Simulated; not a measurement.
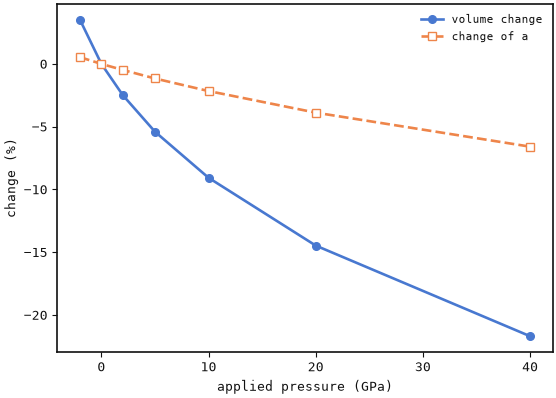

The picture above shows the volume change and change of a against applied pressure for WS₂, space group P6_3/mmc (No. 194).

Structure:
```
W S
1.0
     3.11470    0.00000    0.00000
    -1.55740    2.69740    0.00000
     0.00000    0.00000   11.77340
W S
2 4
Direct
  0.33333 0.66667 0.75000
  0.66667 0.33333 0.25000
  0.33333 0.66667 0.11650
  0.66667 0.33333 0.61650
  0.33333 0.66667 0.38350
  0.66667 0.33333 0.88350
```

Method: volume, enthalpy and cell of a crystal along a series of hydrostatic pressures at zero temperature, keeping its symmetry; changes are against the given cell; the k mesh follows the cell and the gap; plane waves with PAW datasets, Γ-centred k mesh. Level: PBEsol with D3(BJ), no spin polarisation.

- wave cutoff: 420 eV
- occupations: Gaussian
- k mesh at zero pressure: 12×12×4
- smearing width at zero pressure: 0.02 eV

The change of b equals the change of a.

> Read off the course of the volume change.

It falls from 3.52 % at applied pressure −2 GPa to −21.69 % at 40 GPa.

> What does the change of a do across the range?

It falls from 0.54 % at applied pressure −2 GPa to −6.59 % at 40 GPa.

Note: a crossing between the sampled k points may be missed; narrow smearing for a metal; structure snapped to symmetry.

Time and hardware: 7 timed runs behind this (inputs of 6 atoms) needed 29 to 51 s of wall time each (median 47 s), on one thread of Arm Neoverse V1 or Intel Xeon Platinum 8259CL (Skylake/Cascade Lake). Of these: PBEsol+D3(BJ) cell relaxation, 29 s. The hosts were shared with other jobs. The program was a development build.
